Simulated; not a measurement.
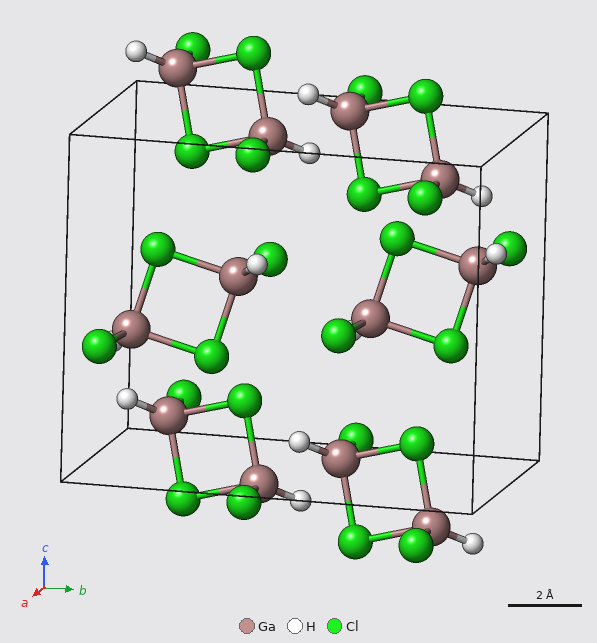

An orthographic ball-and-stick view of the structure, slightly off an axis. Thin lines show the conventional unit cell, with boundary atoms drawn in all their periodic places. Finite groups of bonded atoms are drawn whole.

The composition is GaHCl₂.

### How many neighbours does Ga have, and of what kind?

Three Cl and one H in a distorted tetrahedral arrangement (about 2.2 to 2.4 Å to Cl, 1.5 Å to H).

### What surrounds each H atom?

Each H has one Ga at about 1.5 Å.

### How do the bonded atoms link up through the crystal?

The bonds build separate Ga2H2Cl4 groups.

Origin of the cell: a structure listed in the Materials Project. Atoms and cell were optimised with DFT, PBE-D3(BJ), plane waves, PAW.

Cost: the PBE-D3(BJ) relaxation behind this (16 atoms in its input) took 80 s (wall time) on one NVIDIA H100 GPU, with 2 threads of AMD EPYC 7R13 (Zen 3). The host was shared, so the time is rough. The program was a development build.
